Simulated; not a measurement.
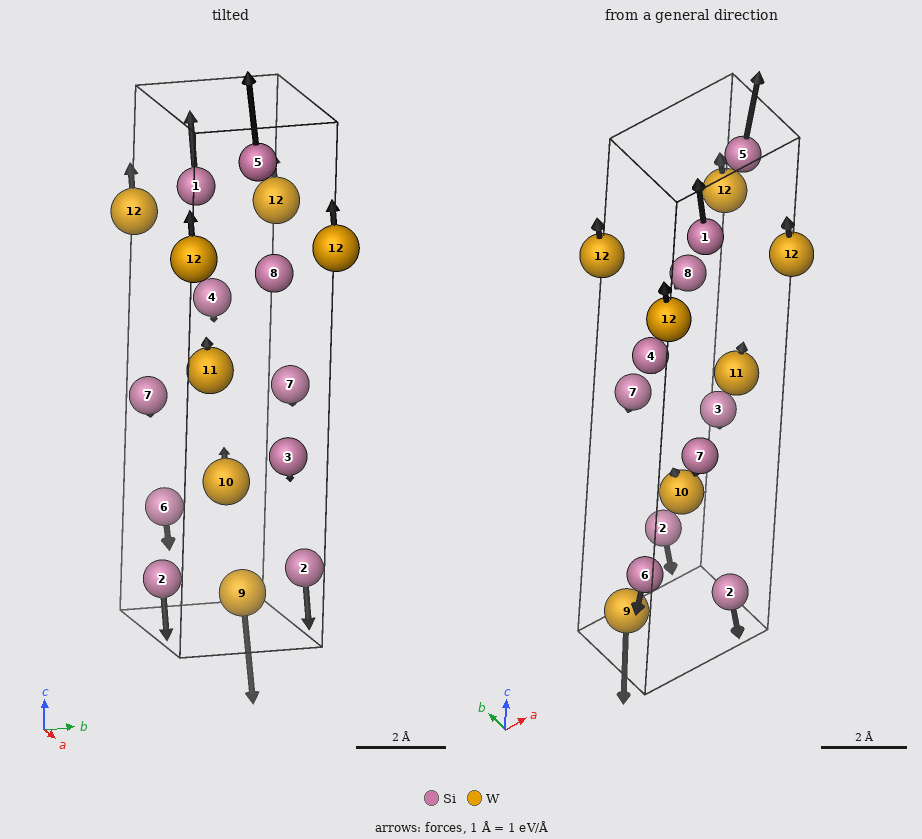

This spheres-only model is shown slightly off an axis and from a general direction. The lines enclose the simulation cell; boundary atoms appear with their images. The arrows are the computed forces on the atoms.

System: Si$_{2}$W. Calculation details: unnamed code, DFT PBE, scalar-relativistic, plane waves, PAW; a basis cut at 420 eV, k-grid 11×15×4, Gaussian smearing of 0.15 eV, no spin polarisation.

Q: Could this be the end point of a relaxation?

A: No. The atoms still feel forces of up to about 2.1 eV/Å, far above a usual threshold of 0.01 to 0.03 eV/Å.

The structure was taken from a structure as deposited in the Crystallography Open Database. The cell was then strained or its atoms displaced on purpose. The program was used for an electronic-structure calculation on it.

The PBE single point behind this (12 atoms in its input) took 2.1 min (wall time) on 2 threads of virtual AMD Turin (Zen 5), with a peak memory of 2.1 GiB. The host was shared with other jobs. The program was a development build.
